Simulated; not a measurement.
A series of calculations on Zn15HgSe16

**1. Relaxation**

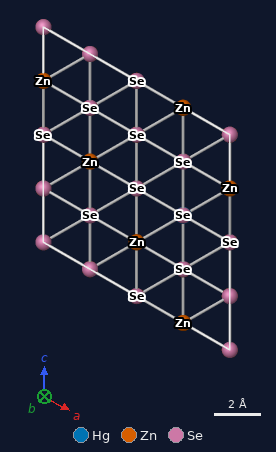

Starting structure of a defect cell of composition Zn₁₅HgSe₁₆. Style: ball-and-stick. Shown: the cell of the calculation (origin shifted), along the b axis.

Case: Hg on a Zn site (a), charge +0, atoms relaxed at the host's cell.

Computed with DFT PBE, scalar-relativistic, plane waves, PAW.

Input
```yaml
crystal:
  lattice:
    - [-5.7317611754, 5.7317611754, -5.7317611754]
    - [5.7317611754, -5.7317611754, -5.7317611754]
    - [-5.7317611754, -5.7317611754, 5.7317611754]
  atoms:
    - { symbol: Hg, position: [0.5, 0.25, 0.25] }
    - { symbol: Zn, position: [0.25, 0.25, 0.5] }
    - { symbol: Zn, position: [0.0, 0.25, 0.75] }
    - { symbol: Zn, position: [0.75, 0.0, 0.25] }
    - { symbol: Zn, position: [0.75, 0.25, 0.0] }
    - { symbol: Zn, position: [0.5, 0.0, 0.5] }
    - { symbol: Zn, position: [0.25, 0.0, 0.75] }
    - { symbol: Zn, position: [0.0, 0.75, 0.25] }
    - { symbol: Zn, position: [1.0, 1.0, 1.0] }
    - { symbol: Zn, position: [0.75, 0.75, 0.5] }
    - { symbol: Zn, position: [0.5, 0.75, 0.75] }
    - { symbol: Zn, position: [0.25, 0.5, 0.25] }
    - { symbol: Zn, position: [0.25, 0.75, 0.0] }
    - { symbol: Zn, position: [0.0, 0.5, 0.5] }
    - { symbol: Zn, position: [0.75, 0.5, 0.75] }
    - { symbol: Zn, position: [0.5, 0.5, 0.0] }
    - { symbol: Se, position: [0.5, 0.0, 0.25] }
    - { symbol: Se, position: [0.25, 0.0, 0.5] }
    - { symbol: Se, position: [0.0, 0.0, 0.75] }
    - { symbol: Se, position: [0.75, 0.75, 0.25] }
    - { symbol: Se, position: [0.75, 0.0, 0.0] }
    - { symbol: Se, position: [0.5, 0.75, 0.5] }
    - { symbol: Se, position: [0.25, 0.75, 0.75] }
    - { symbol: Se, position: [0.0, 0.5, 0.25] }
    - { symbol: Se, position: [0.0, 0.75, 0.0] }
    - { symbol: Se, position: [0.75, 0.5, 0.5] }
    - { symbol: Se, position: [0.5, 0.5, 0.75] }
    - { symbol: Se, position: [0.25, 0.25, 0.25] }
    - { symbol: Se, position: [0.25, 0.5, 0.0] }
    - { symbol: Se, position: [0.0, 0.25, 0.5] }
    - { symbol: Se, position: [0.75, 0.25, 0.75] }
    - { symbol: Se, position: [0.5, 0.25, 0.0] }
  host:
    lattice:
      - [0.0, 2.8658805877, 2.8658805877]
      - [2.8658805877, 0.0, 2.8658805877]
      - [2.8658805877, 2.8658805877, 0.0]
    atoms:
      - { symbol: Zn, position: [0.0, 0.0, 0.0] }
      - { symbol: Se, position: [0.75, 0.75, 0.75] }
basis:
  ecutwfc: 420
  xc_grid: 2
kpoints:
  mp_grid: { grid: [2, 2, 2], shift: [0.5, 0.5, 0.5] }
hamiltonian:
  xc: pbe
scf:
  occupations: { method: gaussian, width: 0.01 }
output:
  forces: true
  stress: false
  eigenvalues: true
  charged_corrections:
    defect_position: [0.5, 0.25, 0.25]
    epsilon: [[10.789, 0.0, 0.0], [0.0, 10.789, 0.0], [0.0, 0.0, 10.789]]
  write_density: true
  write_potential: true
  elf: true
  volumetric_format: npy
relax:
  adjacent_minimum: "off"
  f_tol: 0.025
  max_steps: 45
```

Command:
```bash
dft run input.yaml --threads 4 --pin off --max-ram 10240MiB --backend cpu --events-out ev --progress --plain --runs-dir out
```

Where does the relaxation end?

Answer. The energy falls by 0.550 eV per cell of the calculation in 2 geometry steps. Largest force component: 1 eV/Å at the start, 0.0071 eV/Å at the end. The largest moves, 0.17 Å, are those of Se17, Se26, Se28 and Se32. Se28 goes along −a. By element the largest moves are Se 0.17 Å, Zn 0.04 Å. Hg stays in place. The cell doesn't change. Some distances before and after: Hg1–Se17 2.482 → 2.651 Å, Zn10–Se26 2.482 → 2.463 Å, Zn10–Se19 2.482 → 2.469 Å. Among the angles between lasting bonds that change: Se17–Zn4–Se20 109.5° → 105.8°, Hg1–Se28–Zn2 109.5° → 106.3°, Zn2–Se28–Zn9 109.5° → 112.5°.

The end point in the same view:

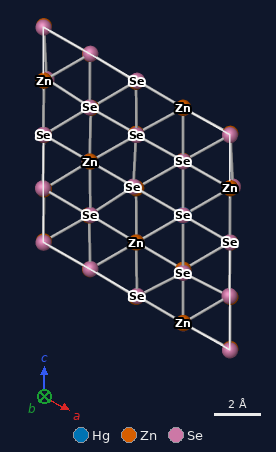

**2. Relaxation**

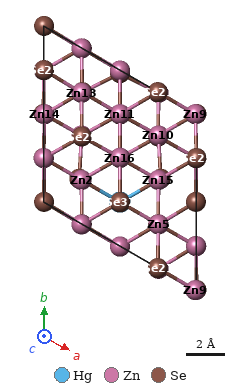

Starting structure of a defect cell of composition Zn15HgSe16 (cell charge −1). The picture is a ball-and-stick view of the cell of the calculation, seen along the c axis.

Case: Hg on a Zn site (a), charge -1, atoms relaxed at the host's cell.

Method: DFT PBE, scalar-relativistic, plane waves, PAW.

Input
```yaml
crystal:
  lattice:
    - [-5.7317611754, 5.7317611754, -5.7317611754]
    - [5.7317611754, -5.7317611754, -5.7317611754]
    - [-5.7317611754, -5.7317611754, 5.7317611754]
  atoms:
    - { symbol: Hg, position: [0.5, 0.25, 0.25], spin: 0.2 }
    - { symbol: Zn, position: [0.2475613628, 0.25, 0.5026223534] }
    - { symbol: Zn, position: [0.0, 0.25, 0.75] }
    - { symbol: Zn, position: [0.7526223534, -0.0024386372, 0.25] }
    - { symbol: Zn, position: [0.7526223534, 0.25, -0.0024386372] }
    - { symbol: Zn, position: [0.5, -0.0024386372, 0.5026223534] }
    - { symbol: Zn, position: [0.2473776466, -0.0026223534, 0.7449390095] }
    - { symbol: Zn, position: [0.0, 0.75, 0.25] }
    - { symbol: Zn, position: [0.9949390095, 0.9973776466, 0.9973776466] }
    - { symbol: Zn, position: [0.7524386372, 0.7550609905, 0.5024386372] }
    - { symbol: Zn, position: [0.5, 0.75, 0.75] }
    - { symbol: Zn, position: [0.2475613628, 0.5026223534, 0.25] }
    - { symbol: Zn, position: [0.2473776466, 0.7449390095, -0.0026223534] }
    - { symbol: Zn, position: [0.0050609905, 0.5024386372, 0.5024386372] }
    - { symbol: Zn, position: [0.7524386372, 0.5024386372, 0.7550609905] }
    - { symbol: Zn, position: [0.5, 0.5026223534, -0.0024386372] }
    - { symbol: Se, position: [0.5, -0.0170771114, 0.25], spin: 0.2 }
    - { symbol: Se, position: [0.2494051382, -0.0005948618, 0.4975887592] }
    - { symbol: Se, position: [0.001816379, 0.0024112408, 0.751816379] }
    - { symbol: Se, position: [0.7505948618, 0.748183621, 0.25] }
    - { symbol: Se, position: [0.7475887592, -0.0005948618, -0.0005948618] }
    - { symbol: Se, position: [0.5, 0.748183621, 0.5005948618] }
    - { symbol: Se, position: [0.2524112408, 0.751816379, 0.751816379] }
    - { symbol: Se, position: [-0.001816379, 0.5005948618, 0.25] }
    - { symbol: Se, position: [0.001816379, 0.751816379, 0.0024112408] }
    - { symbol: Se, position: [0.7670771114, 0.5170771114, 0.5170771114], spin: 0.2 }
    - { symbol: Se, position: [0.5, 0.5005948618, 0.748183621] }
    - { symbol: Se, position: [0.2329228886, 0.25, 0.25], spin: 0.2 }
    - { symbol: Se, position: [0.2494051382, 0.4975887592, -0.0005948618] }
    - { symbol: Se, position: [-0.001816379, 0.25, 0.5005948618] }
    - { symbol: Se, position: [0.7505948618, 0.25, 0.748183621] }
    - { symbol: Se, position: [0.5, 0.25, -0.0170771114], spin: 0.2 }
  host:
    lattice:
      - [0.0, 2.8658805877, 2.8658805877]
      - [2.8658805877, 0.0, 2.8658805877]
      - [2.8658805877, 2.8658805877, 0.0]
    atoms:
      - { symbol: Zn, position: [0.0, 0.0, 0.0] }
      - { symbol: Se, position: [0.75, 0.75, 0.75] }
total_charge: -1
basis:
  ecutwfc: 420
  xc_grid: 2
kpoints:
  mp_grid: { grid: [2, 2, 2], shift: [0.5, 0.5, 0.5] }
hamiltonian:
  xc: pbe
scf:
  occupations: { method: gaussian, width: 0.01 }
output:
  forces: true
  stress: false
  eigenvalues: true
  populations: true
  charged_corrections:
    defect_position: [0.5, 0.25, 0.25]
    epsilon: [[10.789, 0.0, 0.0], [0.0, 10.789, 0.0], [0.0, 0.0, 10.789]]
  write_density: true
  write_potential: true
  elf: true
  volumetric_format: npy
magnetization:
  spin_polarized: true
relax:
  adjacent_minimum: "off"
  f_tol: 0.025
  max_steps: 45
```

Launched with:
```bash
dft run input.yaml --threads 4 --pin off --max-ram 10240MiB --backend cpu --events-out ev --progress --plain --runs-dir out
```

> What does the optimiser find from here?

Over 2 geometry steps the energy falls by 55.8 meV per cell of the calculation. The largest force component goes from 0.2 to 0.0094 eV/Å. The largest moves, 0.067 Å, are those of Se17, Se26, Se28 and Se32. Se26 goes along [1 1 1]. Largest moves by element: Se 0.067 Å, Zn 0.021 Å. Hg stays in place. The cell stays as it was. Near-neighbour distances that change, for instance: Hg1–Se17 2.651 → 2.718 Å, Zn10–Se26 2.463 → 2.438 Å, Zn11–Se21 2.470 → 2.459 Å, Zn10–Se20 2.478 → 2.486 Å.

The end point in the same view:

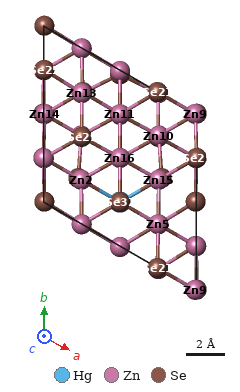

Limits of the set-up: the cell is charged, on a uniform background, and energies carry no finite-size correction.

**3. Defect**

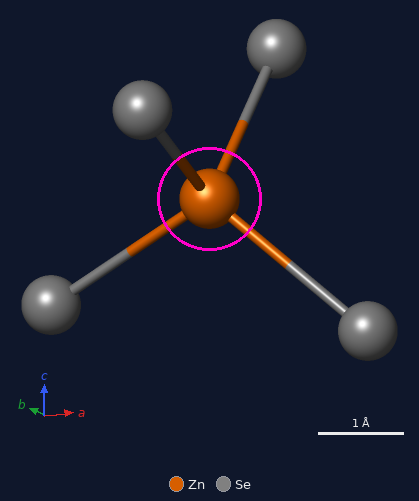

Perfect ZnSe. A ball-and-stick model of the atoms within 3.8 Å of one point, seen slightly off an axis.

Level of theory: DFT PBE, scalar-relativistic, plane waves, PAW. Set-up: plane-wave cutoff 420 eV; k-point mesh 2 × 2 × 2; occupations gaussian; smearing width 0.01 eV; mesh shifted by (0.5, 0.5, 0.5); collinear spin. The cell is small and the k-mesh coarse, so the numbers are rough. A uniform background neutralises the charged cell. The axes drawn are those of the host's conventional cell.

A zinc atom is replaced by mercury at the ringed place, in charge state +1. The supercell has 32 sites, and the atoms are relaxed at the host's cell.

> How do the neighbours respond?

In the host the Zn atom has 4 Se at 2.48 Å; the Hg atom ends with 4 Se at 2.65 Å. Of the host's atoms, a selenium atom moves furthest from its site, by 0.17 Å.

The relaxed defect, seen from the same direction:

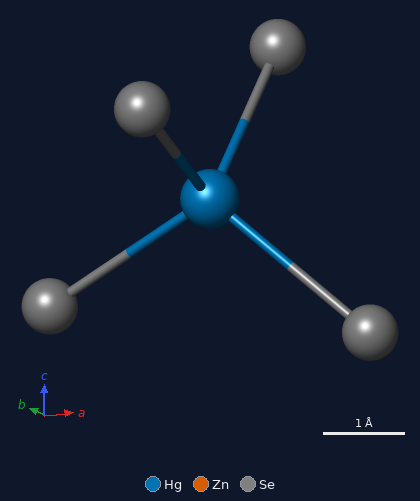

Wall time of the runs with 32 atoms in the input, where recorded: PBE single point, 12 s on 4 threads of Intel Xeon Platinum 8488C (Sapphire Rapids); PBE relaxation (3 runs), 37 to 83 s each on 4 threads of Intel Xeon 6975P-C (Granite Rapids). This isn't a like-for-like benchmark. The machines were shared, so the times are rough. The program was a development build.
